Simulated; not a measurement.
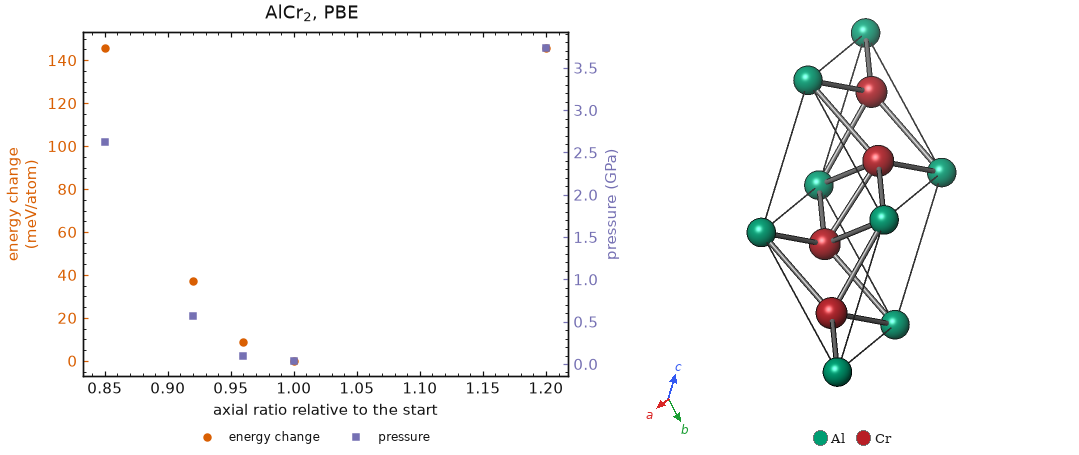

The figure shows the energy change and pressure against relative axial ratio for AlCr₂, space group I4/mmm (No. 139). The cell is drawn beside the plot.

Structure:
```yaml
crystal:
  lattice:
    - [-1.47762, 1.47762, 4.32531]
    - [1.47762, -1.47762, 4.32531]
    - [1.47762, 1.47762, -4.32531]
  atoms:
    - { symbol: Al, position: [0.00000, 0.00000, 0.00000] }
    - { symbol: Cr, position: [0.31550, 0.31550, 0.00000] }
    - { symbol: Cr, position: [0.68450, 0.68450, 0.00000] }
```

Computed with an electronic-structure code: deformation of a crystal at fixed volume, lengths along the axis scaled against those across it, fractional coordinates fixed, by plane-wave density functional theory with PAW datasets, free energies less that of the undisturbed cell, pressure positive in compression; scalar-relativistic. Level: PBE, no spin polarisation.

| setting | value |
| --- | --- |
| wave cutoff | 420 eV |
| k mesh | 24×24×24 |
| occupations | Gaussian |
| smearing width | 0.15 eV |
| k shift | (0, 0, 0) (mesh steps) |
| start | relaxed |
| path | tetragonal |
| axis direction | (0, 0, 1) (Cartesian unit vector) |

The points at relative axial ratio 1.05 and 1.10 are left out of the plot. What values does the calculation give there?

| axial ratio relative to the start | energy change (meV/atom) | pressure (GPa) |
| --- | --- | --- |
| 1.05 | 12 | 0.438 |
| 1.10 | 45 | 1.260 |

Caveats: no spin polarisation, a magnetic state may lie lower; the atomic fractions, and in a volume scan the shape, are frozen while scaling, which makes layered, chain and framework solids too stiff.

Cost: 7 of the runs behind this (PBE single point; inputs of 3 atoms) took 26 to 35 s of wall time each (median 28 s), on one thread of Arm Neoverse V2. Launch command: `dft run input.yaml --threads 1 --pin off --max-ram 2560MiB --backend cpu --events-out ev --progress --plain --runs-dir out`. The hosts were shared with other jobs. The program was a development build.
